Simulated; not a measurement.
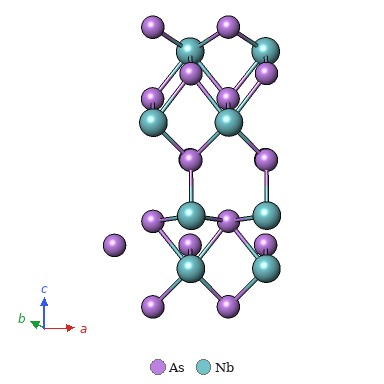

System: CO on a slab of content NbAs₂. The picture shows the clean slab (repeated in the plane, vacuum cut away).

Starting cell:
```
CELL_PARAMETERS angstrom
3.41070 0.00000 0.00000
-1.70540 4.71740 0.00000
0.00000 0.00000 30.31820
ATOMIC_POSITIONS crystal
As 0.29798 0.55929 0.28036
Nb 0.70914 0.38161 0.34268
As 0.99393 0.95120 0.36281
As 0.27109 0.50552 0.41110
Nb 0.55589 0.07510 0.43123
As 0.96705 0.89743 0.49355
As 0.70668 0.37695 0.50685
Nb 0.11697 0.19668 0.56886
As 0.40239 0.76751 0.58917
As 0.67297 0.30976 0.63968
Nb 0.95648 0.87668 0.65755
As 0.29014 0.54474 0.70359
```

One of the inputs:
```
crystal:
  lattice:
    - [3.4107075951, 0.0, 0.0]
    - [-1.7053537975, 4.7174039814, 0.0]
    - [0.0, 0.0, 33.4681619771]
  atoms:
    - { symbol: As, position: [0.29797901, 0.5592913533, 0.2539727161] }
    - { symbol: Nb, position: [0.7091408106, 0.3816149545, 0.3104305549] }
    - { symbol: As, position: [0.9939312296, 0.9511957925, 0.3286659032] }
    - { symbol: As, position: [0.2710947362, 0.5055228058, 0.3724073795] }
    - { symbol: Nb, position: [0.5558851552, 0.0751036438, 0.3906427278] }
    - { symbol: As, position: [0.9670469559, 0.8974272451, 0.4471005665] }
    - { symbol: As, position: [0.7066821169, 0.3769517587, 0.4591426019] }
    - { symbol: Nb, position: [0.1169666578, 0.1966807915, 0.5153194309] }
    - { symbol: As, position: [0.402389721, 0.7675067956, 0.5337199558] }
    - { symbol: As, position: [0.672973566, 0.3097582957, 0.5794737049] }
    - { symbol: Nb, position: [0.9564763477, 0.8766818107, 0.5956644298] }
    - { symbol: As, position: [0.2901369639, 0.5447364364, 0.6373680043] }
    - { symbol: C, position: [0.2901369639, 0.5447364364, 0.6971262905] }
    - { symbol: O, position: [0.2901369639, 0.5447364364, 0.731487305] }
basis:
  ecutwfc: 420
kpoints:
  mp_grid: { grid: [9, 6, 1] }
hamiltonian:
  xc: pbe
scf:
  occupations: { method: gaussian, width: 0.1 }
output:
  forces: true
  eigenvalues: true
  write_density: true
  write_potential: true
  elf: true
  volumetric_format: npy
relax:
  adjacent_minimum: "off"
  f_tol: 0.03
  max_steps: 70
  constraints: [{ sites: [0, 1, 2, 3, 4, 5] }]
efield:
  axis: 3
  dipole_correction: true
  ramp_width: 0.04
```

Command:
```bash
dft run input.yaml --threads 4 --pin off --max-ram 10240MiB --backend cpu --events-out ev --progress --plain --runs-dir out
```

Computed with an electronic-structure code: adsorption at several starting sites on a slab cut from the named crystal, one adsorbate a surface cell, the lower planes held, the adsorption energy counts from the clean slab and the free, spin-polarised adsorbate, negative where bound, plane waves with PAW datasets, Γ-centred k mesh. Level: PBE, no spin polarisation.

- crystal formula: NbAs2
- crystal space group number: 12
- Miller index h: 0
- Miller index k: 0
- Miller index l: 1
- top plane: As
- bottom plane: As
- planes: 12
- surface cell: (1, 1)
- slab thickness as cut: 13.32 Å
- vacuum: 17 Å
- surface area: 16.09 Å²
- wave cutoff: 420 eV
- k mesh: 9×6×1
- occupations: Gaussian
- smearing width: 0.1 eV
- boundary: dipole corrected
- adsorbate: CO

Sites are named by a rule of distances and placed in fractions of the cell vectors a and b; the slab's top layers relax too; key: 1 = top site at (0.29, 0.55); 2 = hollow site at (0.62, 0.21).

Predict the adsorption energy of each starting site.

The adsorbate slid sideways from no. 1 (by 2.2 Å) and no. 2 (by 2.1 Å). Among these starts the lowest is no. 2, at −1.063 eV; no. 1 is 0.944 eV higher. The height over highest slab atom, in Å, is 1.055 for no. 1 and 0.772 for no. 2. The lateral move, in Å, is 2.18 for no. 1 and 2.12 for no. 2. The dipole change, in e Å, is 0.002 for no. 1 and −0.076 for no. 2.

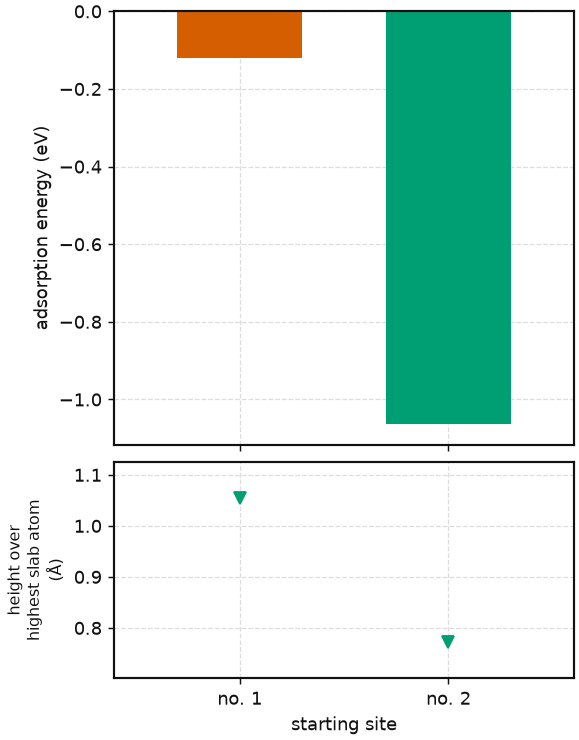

Keep in mind: k mesh lowers the symmetry; no spin polarisation, a magnetic state may lie lower; xc potential rough in thin density.

Timing: 3 timed runs behind this (PBE relaxation; inputs of 12 to 14 atoms) took 8.4 to 12 min of wall time each, on 4 threads of Arm Neoverse V2 or Intel Xeon 6975P-C (Granite Rapids). The hosts were shared, so the times are rough. The program was a development build.
